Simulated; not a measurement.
A periodic structure is given below.

```cif
data_structure
_symmetry_space_group_name_H-M 'P 1'
_symmetry_Int_Tables_number 1
_cell_length_a 2.4813
_cell_length_b 2.4813
_cell_length_c 4.0161
_cell_angle_alpha 90.000
_cell_angle_beta 90.000
_cell_angle_gamma 120.000
_cell_volume 21.41
loop_
_atom_site_label
_atom_site_type_symbol
_atom_site_fract_x
_atom_site_fract_y
_atom_site_fract_z
_atom_site_occupancy
Mn1 Mn 0.33333 0.66667 0.25000 1
Mn2 Mn 0.66667 0.33333 0.75000 1
```

Give a crystallographic description of this input.

The element is manganese. The structure has P6_3/mmc (No. 194) symmetry and a primitive hexagonal lattice. The prototype is hexagonal close-packed (Mg type). The cell holds two atoms. Each Mn atom is coordinated by twelve Mn in an anticuboctahedral arrangement at 2.47 to 2.48 Å. The bonds build a three-dimensional framework.

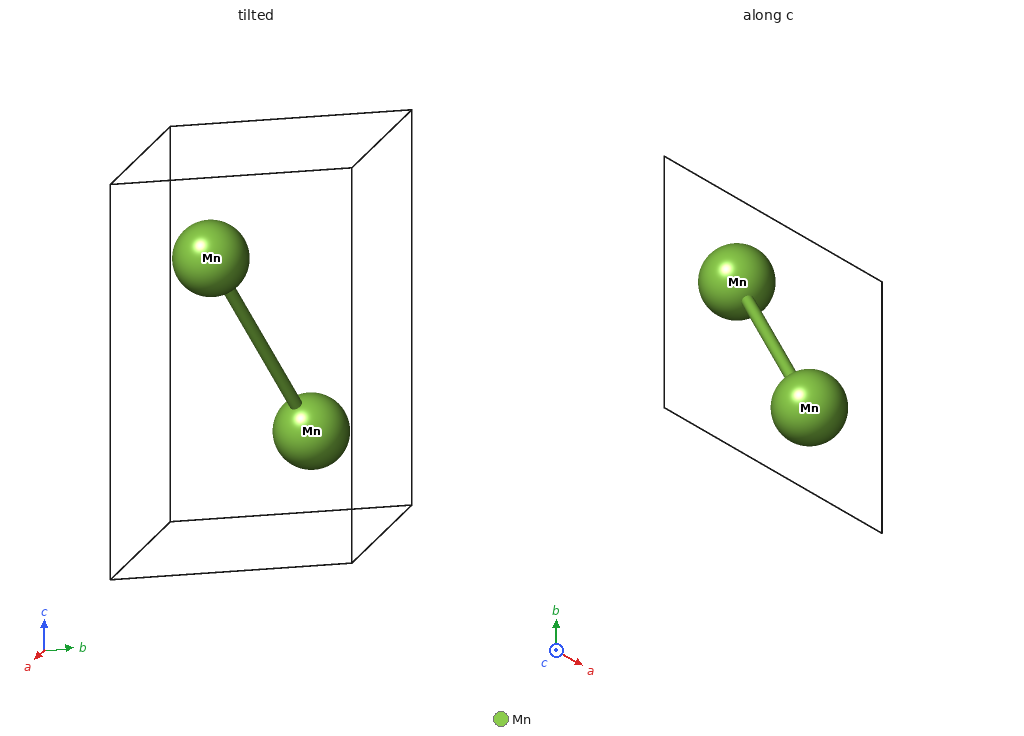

Shown here is a ball-and-stick view of the crystal, taken slightly off an axis and along the c axis. The frame is the conventional unit cell; atoms at its boundary are shown with their periodic copies. Colours: manganese green.

The initial geometry was a structure as deposited in the Crystallography Open Database, with elements exchanged, so it need not be a known form of the compound. What is shown is the relaxed result from DFT PBE, scalar-relativistic, plane waves, PAW.

Timing: the PBE cell relaxation behind this (2 atoms in its input) took 18 s of wall time on one thread of Arm Neoverse V2, with a peak memory of 0.36 GiB. Launch command: `dft run input.yaml --threads 1 --pin off --max-ram 2560MiB --backend cpu --events-out ev --progress --plain --runs-dir out`. The host was shared, and the program was a development build.
